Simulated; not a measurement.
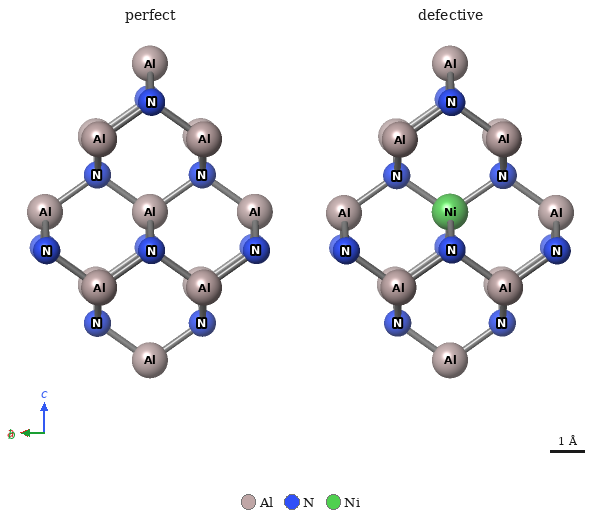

Left: perfect AlN. Right: the same region with one point defect, after relaxing the atoms in a supercell of 32 sites. Style: ball-and-stick. Shown: the atoms within 4.6 Å of one point, in a slice 4.2 Å thick across the line of sight, from a free direction.

The calculation used DFT PBE, scalar-relativistic, plane waves, PAW. Set-up: plane-wave cutoff 420 eV; k-point mesh 2 × 2 × 2; occupations gaussian; smearing width 0.01 eV; mesh shifted by (0.5, 0.5, 0.5); collinear spin. The cell is small and the k-mesh coarse, so the numbers are rough. A uniform background neutralises the charged cell. The axes drawn are those of the host's conventional cell.

What kind of defect was made?

An aluminium atom is replaced by nickel.

The charge state of the cell is +1.

What does the relaxation do around it?

In the host the Al atom has 4 N at 1.91 Å; the Ni atom ends with 4 N at 1.91 Å. Of the host's atoms, an aluminium atom moves furthest from its site, by 0.04 Å.

Wall times with 32 atoms in the input, where recorded: PBE single point, 1.1 s on 4 threads of AMD EPYC 9R45 (Zen 5); PBE relaxation, 2.5 min on 4 threads of Arm Neoverse V1. This isn't a like-for-like benchmark. The machines were shared, and the program was a development build.
